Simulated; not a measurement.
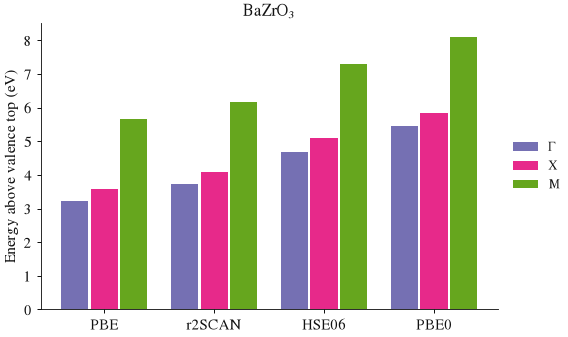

Lowest conduction level at each named k point, counted from the valence-band top at R, by several methods on one cell of cubic perovskite-type BaZrO₃, space group Pm-3m, 5 atoms in the cell, relaxed with r2SCAN; cubic a = 4.205 Å. All runs are without spin-orbit coupling and carry no moments.

Does HSE06 shift these levels rigidly from PBE?

Answer. The shifts are +1.47 eV at Γ, +1.51 eV at X and +1.66 eV at M, and at points that aren't plotted +1.53 eV (R): over the named points that both runs hold, a spread of 0.19 eV on a mean of 1.54 eV, so one shift describes them well.

How do the methods rank at Γ?

Answer. From low to high: PBE 3.22, r2SCAN 3.73, HSE06 4.69, PBE0 5.44 eV.

Do the methods agree on which of these conduction levels is lowest?

Answer. Yes: all put it at Γ.

| method | program | Γ (eV) | X (eV) | M (eV) |
| --- | --- | --- | --- | --- |
| PBE | unnamed code | 3.22 | 3.58 | 5.65 |
| r2SCAN | unnamed code | 3.73 | 4.09 | 6.16 |
| HSE06 | unnamed code | 4.69 | 5.09 | 7.31 |
| PBE0 | unnamed code | 5.44 | 5.85 | 8.10 |

Settings. PBE: built-in PAW set, 6×6×6 k mesh, 420 eV cutoff, Fermi-Dirac smearing of 0.02 eV. r2SCAN: built-in PAW set, 6×6×6 k mesh, 500 eV cutoff, fixed occupations. HSE06: built-in PAW set, 4×4×4 k mesh, 420 eV cutoff, fixed occupations. PBE0: built-in PAW set, 4×4×4 k mesh, 420 eV cutoff, fixed occupations.

The cell comes from a database of computed structures, and whether it is the stable form of this composition wasn't checked. r2SCAN, HSE06 and PBE0: the PAW data sets were made with another functional. LDA, GGA and most meta-GGA functionals understate gaps. PBE0: the k mesh is thin for exact exchange.

Wall-clock times with 5 atoms in the input: PBE band structure, 1.3 s; r2SCAN single point, 1.8 s; PBE0 single point, 22 s; HSE06 single point, 22 s. They ran on 4 threads of Arm Neoverse V2. Launch command: `dft run input.yaml --threads 4 --pin off --max-ram 6451MiB --backend cpu --events-out ev --progress --plain --runs-dir out`. Each time covers all that its run computed. The hosts were shared, and the program was a development build.
